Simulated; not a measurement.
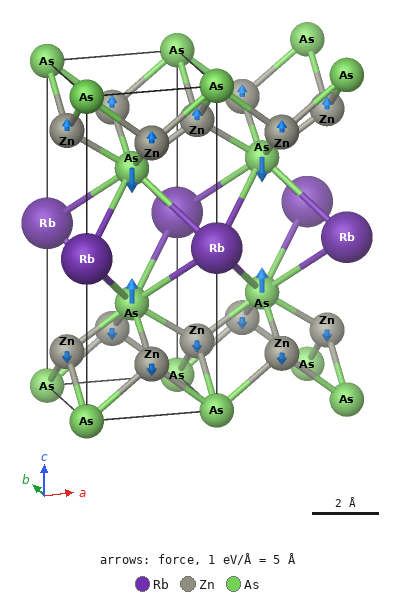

Starting geometry of solid RbZn4As3 (set up in P4/mmm) with the computed forces as blue arrows. Style: ball-and-stick. Shown: the cell of the calculation, repeated 2 × 1 × 1 with one cell outlined, slightly off an axis.

Theory: DFT PBE, scalar-relativistic, plane waves, PAW. Settings: plane-wave cutoff 420 eV; k-point mesh 8 × 8 × 4; occupations gaussian; smearing width 0.1 eV; no spin polarisation; cell and atoms relaxed; force threshold 0.01 eV/Å; at most 80 steps.

Question: Is this structure relaxed? If not, where do the atoms go?

Answer: It isn't relaxed: the largest force vector, on As atoms, is 0.16 eV/Å. The final displacements have little in common with the starting forces (cosine between the two patterns −0.18). The largest moves relative to the cell, 0.033 Å, are those of As atoms. Largest moves by element: As 0.033 Å, Zn 0.024 Å. Rb stays in place. The drawn cell changes as follows: a = b 4.171 → 4.208 Å (+0.9 %), c 10.355 → 10.513 Å (+1.5 %); the volume changes by +3.3 %. Some distances before and after: As–Rb 3.650 → 3.710 Å, As–Zn 2.501 → 2.522 Å, As–Zn 2.658 → 2.673 Å. The space group stays P4/mmm (No. 123). Over 3 accepted moves (5 points after the start) the energy falls by 2.9 meV per atom. The largest force component goes from 0.16 to 0.0027 eV/Å. Pressure: 1.36 GPa at the start and 0.01 GPa at the end. The line search rejected the trial step at point 3 of the run, counted from 0. The SCF was repeated once at an unchanged geometry on a basis and grid sized afresh for the cell, which shifted the energy by 0.3 meV per atom at most.

Timing: the PBE cell relaxation behind this (8 atoms in its input) needed 2 min on 2 threads of Arm Neoverse V1, with a peak memory of 0.74 GiB. The command was `dft run input.yaml --threads 2 --pin off --max-ram 5120MiB --backend cpu --events-out ev --progress --plain --runs-dir out`. The host was shared, and the program was a development build.
